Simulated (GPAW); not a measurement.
# AlNi (Pm-3m) in GPAW: reference runs

How does AlNi come out in PBE? The cell is run as given and disturbed.

All numbers are computed with GPAW 26.7.0; they aren't measurements. Logs are shortened: lines on timing, memory, paths and dates and some standing lists are left out, and cuts for length are marked. The log counts tension as positive stress, the text compression.

## (1) The crystal as given

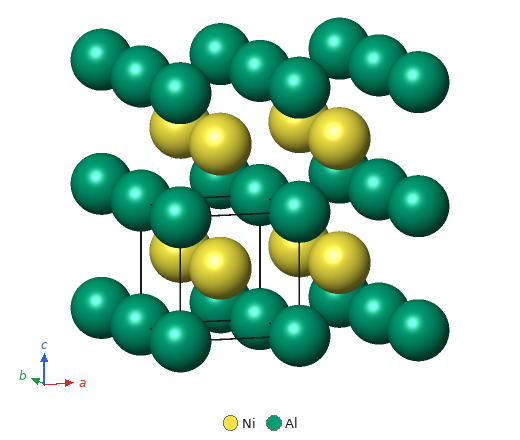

The structure, seen slightly off an axis (nickel yellow, aluminium teal).

## (2) Single point, PBE, collinear spin, ferromagnetic start

run.py reads:

```python
from ase import Atoms
from ase.dft.bandgap import bandgap
from ase.io import write
from ase.units import Bohr, GPa
from gpaw import GPAW, PW
from gpaw.elf import elf_from_dft_calculation

atoms = Atoms(['Ni', 'Al'],
              cell=[[2.881, 0.0, 0.0],
                    [0.0, 2.881, 0.0],
                    [0.0, 0.0, 2.881]],
              scaled_positions=[[0.5, 0.5, 0.5],
                                [0.0, 0.0, 0.0]],
              pbc=True)
atoms.set_initial_magnetic_moments([1.0, 0.0])

calc = GPAW(mode=PW(600),
            xc='PBE',
            kpts={'size': (9, 9, 9), 'gamma': True},
            occupations={'name': 'fermi-dirac', 'width': 0.05},
            nbands=20,
            convergence={'density': 1e-05, 'energy': 1e-05},
            maxiter=150,
            txt='gpaw.txt')
atoms.calc = calc
energy = atoms.get_potential_energy()
forces = atoms.get_forces()
stress = atoms.get_stress()
calc.write('gs.gpw')
write('result.traj', atoms)
print(f'Energy: {energy:.6f} eV')
print('Forces (eV/A):')
print(forces.round(4))
print('Stress (GPa):', (stress / GPa).round(3))
print('Moments:', calc.get_magnetic_moments().round(3))
print('Fermi level:', round(calc.get_fermi_level(), 4), 'eV')
print(f'Gap: {bandgap(calc)[0]:.4f} eV, direct: {bandgap(calc, direct=True)[0]:.4f} eV')

# fields on the real-space grid
write('density.cube', atoms, data=calc.get_pseudo_density() * Bohr**3)
write('potential.cube', atoms, data=calc.get_electrostatic_potential())
write('spin.cube', atoms, data=(calc.get_pseudo_density(spin=0) - calc.get_pseudo_density(spin=1)) * Bohr**3)
write('elf.cube', atoms, data=elf_from_dft_calculation(calc).data)
```

Potentials or basis: GPAW PAW data sets (gpaw-data 1.2.1), pw.

On the command line:

```
> OMP_NUM_THREADS=1 python run.py
```

gpaw.txt:

```text
__  _  _
 | _ |_)|_||  |
 |__||  | ||/\| - 26.7.0

Input parameters:
  mode=PW(ecut=600.0),
  convergence={'density': 1e-05, 'energy': 1e-05},
  kpts=MonkhorstPack(size=(9, 9, 9), gamma=True),
  maxiter=150,
  nbands=20,
  occupations=Occupations(name='fermi-dirac', width=0.05),
  xc=XC(name='PBE')

Diagonalizing LCAO Hamiltonian
Converting LCAO to pw mode
   .------.
  /|      |
 * |      |
 | | Ni   |
 | .------.
 |/      /
 Al-----*

Atoms  # Å, Bohr magnetons
|   | symbol |        x |        y |        z |    initial magnetic moments |
|---|--------|----------|----------|----------|-----------------------------|
| 0 |     Ni | 1.440500 | 1.440500 | 1.440500 | ( 0.0000,  0.0000,  1.0000) |
| 1 |     Al | 0.000000 | 0.000000 | 0.000000 | ( 0.0000,  0.0000,  0.0000) |

Unit cell  # Å
| periodic |        x |        y |        z |  lengths |    angles |
|----------|----------|----------|----------|----------|-----------|
|      yes | 2.881000 | 0.000000 | 0.000000 | 2.881000 | 90.000000 |
|      yes | 0.000000 | 2.881000 | 0.000000 | 2.881000 | 90.000000 |
|      yes | 0.000000 | 0.000000 | 2.881000 | 2.881000 | 90.000000 |

Number of symmetries: 48
Symmetry operations  # r_c * U_cc + t_c -> r_c
|    | kind |            matrix            |
|----|------|------------------------------|
|  0 |  E   |  1, 0, 0,  0, 1, 0,  0, 0, 1 |
|  1 |  σ   |  1, 0, 0,  0, 1, 0,  0, 0,-1 |
|  2 |  σ   |  1, 0, 0,  0, 0, 1,  0, 1, 0 |
|  3 |  C4  |  1, 0, 0,  0, 0, 1,  0,-1, 0 |
|  4 |  C4  |  1, 0, 0,  0, 0,-1,  0, 1, 0 |
|  5 |  σ   |  1, 0, 0,  0, 0,-1,  0,-1, 0 |
|  6 |  σ   |  1, 0, 0,  0,-1, 0,  0, 0, 1 |
|  7 |  C2  |  1, 0, 0,  0,-1, 0,  0, 0,-1 |
|  8 |  σ   |  0, 1, 0,  1, 0, 0,  0, 0, 1 |
|  9 |  C2  |  0, 1, 0,  1, 0, 0,  0, 0,-1 |
| 10 |  C3  |  0, 1, 0,  0, 0, 1,  1, 0, 0 |
| 11 |  S6  |  0, 1, 0,  0, 0, 1, -1, 0, 0 |
| 12 |  S6  |  0, 1, 0,  0, 0,-1,  1, 0, 0 |
| 13 |  C3  |  0, 1, 0,  0, 0,-1, -1, 0, 0 |
| 14 |  C4  |  0, 1, 0, -1, 0, 0,  0, 0, 1 |
| 15 |  S4  |  0, 1, 0, -1, 0, 0,  0, 0,-1 |
| 16 |  C3  |  0, 0, 1,  1, 0, 0,  0, 1, 0 |
| 17 |  S6  |  0, 0, 1,  1, 0, 0,  0,-1, 0 |
| 18 |  σ   |  0, 0, 1,  0, 1, 0,  1, 0, 0 |
| 19 |  C4  |  0, 0, 1,  0, 1, 0, -1, 0, 0 |
| 20 |  C2  |  0, 0, 1,  0,-1, 0,  1, 0, 0 |
| 21 |  S4  |  0, 0, 1,  0,-1, 0, -1, 0, 0 |
| 22 |  S6  |  0, 0, 1, -1, 0, 0,  0, 1, 0 |
| 23 |  C3  |  0, 0, 1, -1, 0, 0,  0,-1, 0 |
| 24 |  S6  |  0, 0,-1,  1, 0, 0,  0, 1, 0 |
| 25 |  C3  |  0, 0,-1,  1, 0, 0,  0,-1, 0 |
| 26 |  C4  |  0, 0,-1,  0, 1, 0,  1, 0, 0 |
| 27 |  σ   |  0, 0,-1,  0, 1, 0, -1, 0, 0 |
| 28 |  S4  |  0, 0,-1,  0,-1, 0,  1, 0, 0 |
| 29 |  C2  |  0, 0,-1,  0,-1, 0, -1, 0, 0 |
| 30 |  C3  |  0, 0,-1, -1, 0, 0,  0, 1, 0 |
| 31 |  S6  |  0, 0,-1, -1, 0, 0,  0,-1, 0 |
| 32 |  C4  |  0,-1, 0,  1, 0, 0,  0, 0, 1 |
| 33 |  S4  |  0,-1, 0,  1, 0, 0,  0, 0,-1 |
| 34 |  S6  |  0,-1, 0,  0, 0, 1,  1, 0, 0 |
| 35 |  C3  |  0,-1, 0,  0, 0, 1, -1, 0, 0 |
| 36 |  C3  |  0,-1, 0,  0, 0,-1,  1, 0, 0 |
| 37 |  S6  |  0,-1, 0,  0, 0,-1, -1, 0, 0 |
| 38 |  σ   |  0,-1, 0, -1, 0, 0,  0, 0, 1 |
| 39 |  C2  |  0,-1, 0, -1, 0, 0,  0, 0,-1 |
| 40 |  σ   | -1, 0, 0,  0, 1, 0,  0, 0, 1 |
| 41 |  C2  | -1, 0, 0,  0, 1, 0,  0, 0,-1 |
| 42 |  C2  | -1, 0, 0,  0, 0, 1,  0, 1, 0 |
| 43 |  S4  | -1, 0, 0,  0, 0, 1,  0,-1, 0 |
| 44 |  S4  | -1, 0, 0,  0, 0,-1,  0, 1, 0 |
| 45 |  C2  | -1, 0, 0,  0, 0,-1,  0,-1, 0 |
| 46 |  C2  | -1, 0, 0,  0,-1, 0,  0, 0, 1 |
| 47 |  i   | -1, 0, 0,  0,-1, 0,  0, 0,-1 |

BZ-sampling:
  Number of BZ points: 729
  Number of IBZ points: 35

  Monkhorst-Pack size: [9, 9, 9]
  Monkhorst-Pack shift: [0, 0, 0]

K-points  # in reciprocal-cell coordinates
|     |                                coordinates |     weight |
|-----|--------------------------------------------|------------|
|   0 | (  0.00000000,   0.00000000,   0.00000000) | 0.00137174 |
|   1 | (  0.11111111,   0.00000000,   0.00000000) | 0.00823045 |
|   2 | (  0.11111111,   0.11111111,   0.00000000) | 0.01646091 |
|   3 | (  0.11111111,   0.11111111,   0.11111111) | 0.01097394 |
|   4 | (  0.22222222,   0.00000000,   0.00000000) | 0.00823045 |
|   5 | (  0.22222222,   0.11111111,   0.00000000) | 0.03292181 |
|   6 | (  0.22222222,   0.11111111,   0.11111111) | 0.03292181 |
|   7 | (  0.22222222,   0.22222222,   0.00000000) | 0.01646091 |
|   8 | (  0.22222222,   0.22222222,   0.11111111) | 0.03292181 |
|   9 | (  0.22222222,   0.22222222,   0.22222222) | 0.01097394 |
| ... |                                            |            |
|  34 | (  0.44444444,   0.44444444,   0.44444444) | 0.01097394 |

Plane wave coefficients: 812
Cutoff: 600.0 eV

Spin-components: 2 (collinear spins)
Bands:           20
Projectors:      11
Spin-degeneracy: 1
Datatype:        complex128

Parallelization:
  kpt:    1
  domain: 1
  band:   1

Density:
  Valence electrons: 19.0
  Components: 2
  Grid points: [18 18 18]
  Charge: 0.0  # |e|

Potential:
  Grid points: [18 18 18]

species:
  Ni:
    name:    Nickel
    Z:       28.0
    valence: 16
    core:    12
    charge:  0.0  # [|e|]
    compensation charges:
      type: gauss
      rc: 0.36  # [Å]
      lmax: 2
    cutoffs:
      filter: 2.14  # [Å]
      core: 1.98  # [Å]
    projectors
    | kind |    occ | energy [eV] | rcut [Å] |
    |------|--------|-------------|----------|
    |   4s |  2.000 |      -5.642 |    1.164 |
    |   3p |  6.000 |     -71.394 |    1.207 |
    |   4p |  0.000 |      -1.226 |    1.207 |
    |   3d |  8.000 |      -8.875 |    1.138 |
    |    s |        |      21.570 |    1.164 |
    |    d |        |      18.337 |    1.138 |

    Using partial waves for Ni as LCAO basis

  Al:
    name:    Aluminium
    Z:       13.0
    valence: 3
    core:    10
    charge:  0.0  # [|e|]
    compensation charges:
      type: gauss
      rc: 0.34  # [Å]
      lmax: 2
    cutoffs:
      filter: 1.91  # [Å]
      core: 2.36  # [Å]
    projectors
    | kind |    occ | energy [eV] | rcut [Å] |
    |------|--------|-------------|----------|
    |   3s |  2.000 |      -7.753 |    1.085 |
    |   3p |  1.000 |      -2.712 |    1.085 |
    |    s |        |      19.459 |    1.085 |
    |    p |        |      24.499 |    1.085 |
    |    d |        |       0.000 |    1.085 |

    Using partial waves for Al as LCAO basis

Reference energy: -47971.421712  # eV

eigensolver:
  PPCG
  Converge bands: occupied
  niter=2

density mixing:
  MSR1-Mixer
  Pratt-step length: 0.05
  Maximum mixing coefficient: 0.75
  Old densities: 10
  SVD Regularization: 0.005
  Good broyden scale: 1.0
  Trust region scale: 1.0
  Backstep threshold: 4.0
  History deletion threshold: 6.0
  Fourier metric: weight=20.0, sigma=0.015

occupation numbers:
  Fermi-Dirac:
    width: 0.0500  # eV

poisson solver:
  ecut: 4800.0  # eV

xc functional:
  name: PBE with 2 nearest neighbor stencil

convergence criteria:
- Maximum integral of absolute [dens]ity change: 1e-05 electrons / valence electron
- Maximum [total energy] change in last 3 cyles: 1e-05 eV / valence electron
- Maximum integral of absolute [eigenst]ate change: 4e-08 eV^2 / valence electron
maximum number of iterations: 150

SCF iterations
|iter     | |      energy | eigst |  dens |  magmom |
|---------|-|-------------|-------|-------|---------|
|iter:   1| |  -12.417413 | +0.35 |       |  +1.0023|
|iter:   2| |  -12.259781 | -2.37 | -1.03 |  +0.9624|
|iter:   3| |  -12.215385 | -2.56 | -1.10 |  +0.7028|
|iter:   4| |  -12.312633 | -2.48 | -1.34 |  +0.2948|
|iter:   5| |  -12.323301 | -3.26 | -1.71 |  +0.0968|
|iter:   6| |  -12.326097 | -3.95 | -2.08 |  -0.0108|
|iter:   7| |  -12.326559 | -5.08 | -2.57 |  +0.0025|
|iter:   8| |  -12.326642 | -5.28 | -2.85 |  +0.0002|
|iter:   9| |  -12.326644c| -7.13 | -3.86 |  +0.0005|
|iter:  10| |  -12.326644c| -7.41c| -4.23 |  +0.0001|
|iter:  11| |  -12.326644c| -8.55c| -5.03c|  +0.0000|

Converged in 11 steps
Energy contributions relative to reference atoms: (reference = -47971.421712)

Energy contributions:
  Kinetic:          12.639757
  Coulomb:          -7.851098
  Zero:              0.088578
  External:          0.000000
  Xc:              -17.200623
  Entropy:          -0.006516
  Spinorbit:         0.000000
  ----------------------------
  Free energy:     -12.329903
  Extrapolated:    -12.326644

dipole moment: (-4.918636, -4.918636, -4.918636)  # |e|*Ang

Total magnetic moment: (0.000000, 0.000000, 0.000045)

Local magnetic moments
|        x |        y |        z |
|----------|----------|----------|
| 0.000000 | 0.000000 | 0.000006 |  # Ni   0
| 0.000000 | 0.000000 | 0.000016 |  # Al   1

Fermi level: 9.066
Eigenvalues  # (at kpt = [0.000, 0.000, 0.000])
| band index |      eig [eV] | occ [0-1] |      eig [eV] | occ [0-1] |
|------------|---------------|-----------|---------------|-----------|
|          0 |       -54.699 |     1.000 |       -54.699 |     1.000 |
|          1 |       -54.699 |     1.000 |       -54.699 |     1.000 |
|          2 |       -54.699 |     1.000 |       -54.699 |     1.000 |
|          3 |        -2.148 |     1.000 |        -2.148 |     1.000 |
|          4 |         5.783 |     1.000 |         5.783 |     1.000 |
|          5 |         5.783 |     1.000 |         5.783 |     1.000 |
[... 9 lines left out ...]
|         15 |        29.985 |     0.000 |        29.985 |     0.000 |
|         16 |        29.985 |     0.000 |        29.985 |     0.000 |
|        ... |               |           |               |           |
|         19 |        32.501 |     0.000 |        32.501 |     0.000 |

No gap
No difference between direct/indirect transitions

Forces  # eV/Ang
|        x |        y |       z |
|----------|----------|---------|
|  0.00000 |  0.00000 | 0.00000 |  # Ni   0
| -0.00000 | -0.00000 | 0.00000 |  # Al   1

Stress tensor  # eV/Ang^3
|         x |         y |         z |
|-----------|-----------|-----------|
| -0.017581 | -0.000000 |  0.000000 |
| -0.000000 | -0.017581 |  0.000000 |
|  0.000000 |  0.000000 | -0.017581 |

# Writing to gs.gpw (mode='')
```

Run time: 31 s. Hardware: 1 thread of Arm Neoverse V1, shared host; peak memory 0.15 GiB.

What came out:

| Property | Result |
| --- | --- |
| Free energy | -12.3299 eV |
| Pressure | 2.8 GPa |
| Band gap on the k mesh | none (metal or under the smearing width) |
| Net moment | 0.00 μB per cell |

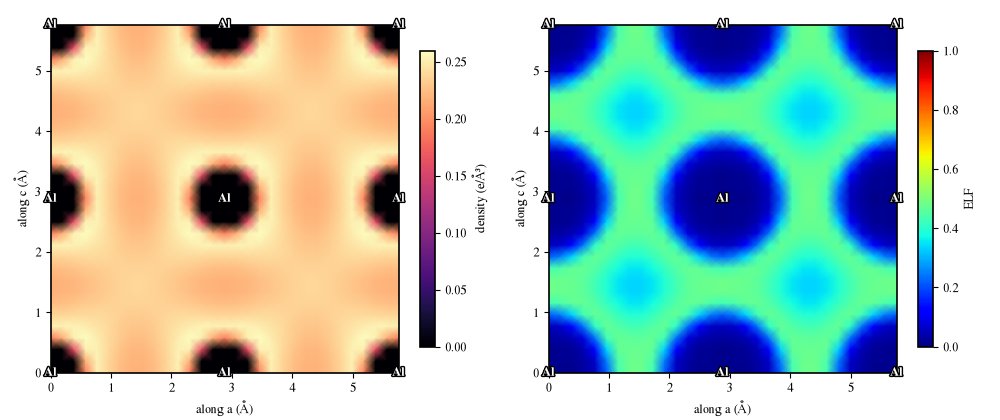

Density (left) and ELF (right) in the ac plane at y = 0.000 (fractional), which holds Al. Only atoms in the plane are labelled. Both are smooth pseudo-fields of the valence electrons: close to the nuclei they are not physical.

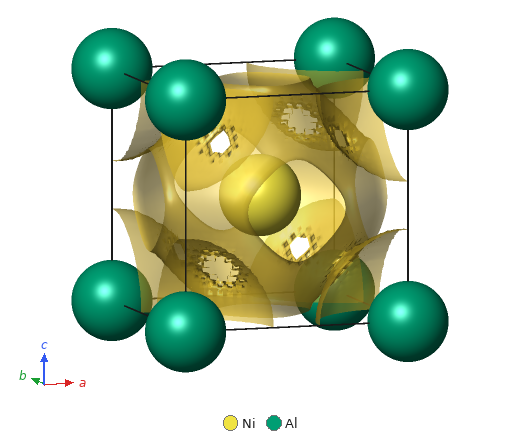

Surface of ELF = 0.42, just under the lower of the main maxima, in one cell; it is cut at the cell's faces.

The highest ELF values outside the cores: 0.48 on the Al–Al line, 1.3 Å from Al.

Caveat: the stock nickel data set gives pressures a few GPa off other programs.

[end of part 1 of 2]
